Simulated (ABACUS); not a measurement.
# Energy of PtS along an even scaling of the cell

System: PtS (4 atoms in the cell).
Method: Kohn-Sham DFT of a periodic cell, PBEsol, PseudoDojo NC SR 0.4.1 PBEsol standard, no spin polarisation (ABACUS 3.10.1).

The 7 runs differ only in the geometry, by an even scaling of the cell at fixed fractional positions. The structure derives from a Materials Project entry.

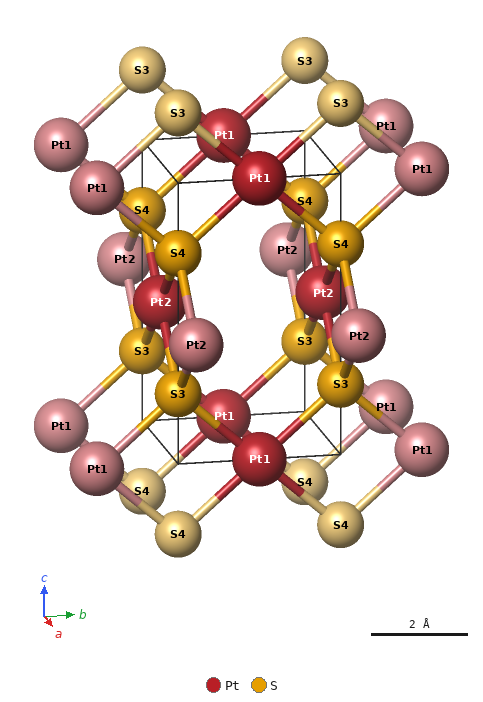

Figure 1. The structure of run 4 (ball-and-stick view of the cell of the calculation, seen slightly off an axis; neighbours outside the cell are drawn fainter; atoms are numbered from 1 in the order of the input). An atom can appear more than once, as a periodic image.

## The input of run 4
```
INPUT_PARAMETERS
suffix              PtS
calculation         scf
basis_type          pw
pseudo_dir          ./
symmetry            1
dft_functional      pbesol
ecutwfc             84
pseudo_rcut         7
nspin               1
nbands              29
ks_solver           dav
smearing_method     fd
smearing_sigma      0.00367493
scf_thr             1e-08
scf_nmax            100
mixing_type         broyden
mixing_beta         0.7
cal_force           1
cal_stress          1
out_chg             1
out_pot             2
out_elf             1
```

## File STRU of run 4
```
ATOMIC_SPECIES
Pt 195.0840 Pt.upf
S 32.0600 S.upf

LATTICE_CONSTANT
1.8897261246

LATTICE_VECTORS
3.4944617300 0.0000000000 0.0000000000
0.0000000000 3.4944617300 0.0000000000
0.0000000000 0.0000000000 6.1162938900

ATOMIC_POSITIONS
Direct

Pt
0.0
2
0.0000000000 0.5000000000 0.0000000000 1 1 1
0.5000000000 0.0000000000 0.5000000000 1 1 1

S
0.0
2
0.0000000000 0.0000000000 0.2500000000 1 1 1
0.0000000000 0.0000000000 0.7500000000 1 1 1
```

## File KPT of run 4
```
K_POINTS
0
Gamma
8 8 5 0 0 0
```

Command:
```bash
OMP_NUM_THREADS=1 mpirun -np 4 abacus > log
```

Run 6 has the same physical settings and fractional positions; its lattice vectors (Å) are:
```
   3.540447    0.000000    0.000000
   0.000000    3.540447    0.000000
   0.000000    0.000000    6.196781
```

## Results, with one run withheld

| run | volume per atom (Å³) | free energy per atom, from the lowest run given (meV) | pressure (GPa) | gap on the mesh (eV) |
| --- | --- | --- | --- | --- |
| 1 | 17.552 | 16.10 | 7.29 | 0.72 |
| 2 | 17.925 | 3.76 | 3.37 | 0.61 |
| 3 | 18.298 | 0.00 | −0.10 | 0.51 |
| 4 | 18.672 | 3.84 | −3.16 | 0.42 |
| 5 | 19.045 | 14.38 | −5.87 | 0.33 |
| 6 | 19.419 | ? | ? | ? |
| 7 | 19.792 | 52.53 | −10.35 | 0.17 |

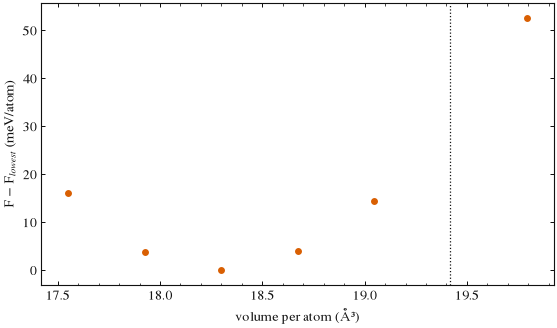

Figure 2. Free energy per atom of the runs given; the dotted line marks run 6.

What should run 6 give?

A cubic polynomial in V^(−2/3) (the Birch–Murnaghan form), fitted to the 6 runs given, misses them by under 0.01 meV per atom. With x = V^(−2/3) − 0.14284 Å⁻², it reads F = 1.4661 − 2399.6 x + 9.7587e+05 x² + 3.7877e+06 x³ (meV per atom). At run 6 it gives 30.87 meV per atom, and the run itself gives 30.85. The slope of the fit gives a pressure −dF/dV of −8.23 GPa there, and the run prints −8.25 GPa. The fit has its minimum at 18.289 Å³ per atom, where V d²F/dV² gives 160 GPa. Cell shape and fractional positions are held, so this is the stiffness under even scaling; the relaxed bulk modulus wasn't computed. The gap on the mesh goes, without turning, from 0.72 eV in run 1 to 0.17 eV in run 7; run 6 has 0.25 eV. These are gaps of this functional on this mesh, which can miss the band edges; they aren't the measured gap.

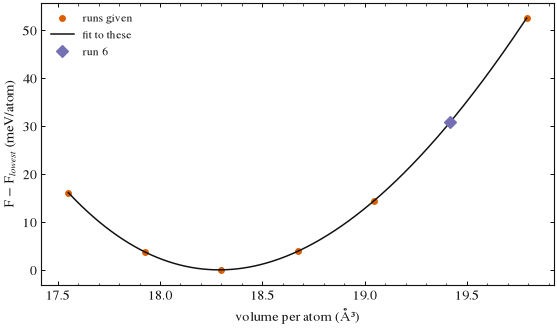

Figure 3. The fit and the withheld run.

## Some lines of the output (run 6)
```
[...]
                          Volume (Bohr^3) = 524.178
                             Volume (A^3) = 77.6751
 E_Fermi        0.9150580874         12.4500039895
 E_Fermi        0.7993019341         10.8750607268
 E_Fermi        0.8590972415         11.6886176208
 E_Fermi        0.8550827491         11.6339976488
 E_Fermi        0.8544888144         11.6259167528
 E_Fermi        0.8546028611         11.6274684381
 E_KS(sigma->0) -566.4188445238      -7706.5237400996
 E_Fermi        0.8546389076         11.6279588754
 final etot is -7706.5240823 eV
 EFERMI = 11.627958875 eV
 TOTAL-PRESSURE: -82.507627 KBAR
 !FINAL_ETOT_IS -7706.5240823451094911 eV
```

Notes: Spin–orbit coupling is left out, which matters for Pt.

Wall times with 4 atoms in the input: PBEsol equation of state (6 runs), 31 to 37 s each on 4 MPI ranks of Intel Xeon 6975P-C (Granite Rapids); PBEsol single point, 46 s on 4 MPI ranks of Intel Xeon Platinum 8488C (Sapphire Rapids). The times give a sense of scale, and aren't a controlled comparison. The hosts were shared with other jobs.
